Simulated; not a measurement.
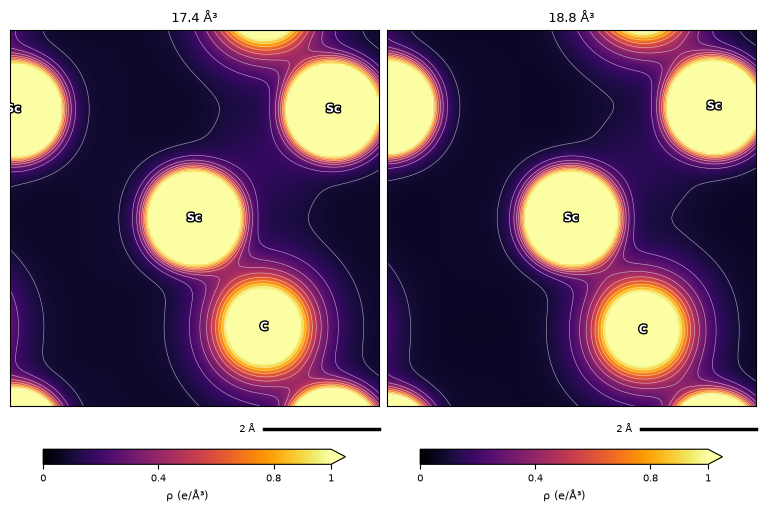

Sc₂C. The valence pseudo-density of cells scaled evenly to different volumes (given per atom above each panel), on the (110) plane of each (indices in the axes of the cell below), at one length scale and on one colour scale.

A structure from a database of computed crystals, not necessarily the ambient phase.

Computed with an electronic-structure code, Kohn-Sham DFT of a periodic cell, PBE, built-in PAW.

The largest cell:

```
CELL_PARAMETERS angstrom
3.37670 0.00000 0.00000
-1.68835 2.92430 0.00000
0.00000 0.00000 5.72422
ATOMIC_POSITIONS crystal
Sc 0.33333 0.66667 0.28244
Sc 0.66667 0.33333 0.71756
C 0.00000 0.00000 0.50000
```

| volume (Å³/atom) | Sc–C contact in the plane (Å) | ρ at its midpoint (e/Å³) | pressure (GPa) | 
| --- | --- | --- | --- |
| 17.39 | 2.252 | 0.431 | 4.0 | 
| 18.48 | 2.298 | ? | ? | 
| 18.84 | 2.313 | 0.387 | −4.2 | 

Estimate the missing row, and compare with the calculation.

Answer. Over the known rows ln ρ falls by 1.77 per Å of Sc–C distance (the line through the two), which gives 0.397 e/Å³ at 2.298 Å; the calculation gives 0.397 e/Å³. For the pressure, a straight line in volume between the neighbouring rows gives −2.2 GPa; the calculation gives −2.5, lower because pressure rises ever faster on compression.

Run times: 3 timed runs behind this (PBE single point; inputs of 3 atoms) took 2.3 to 2.5 s of wall time each, on one thread of Intel Xeon at 2.3 GHz. Launch command: `dft run input.yaml --threads 1 --pin off --max-ram 3584MiB --backend cpu --events-out ev --progress --plain --runs-dir out`. The hosts were shared with other jobs. The program was a development build.
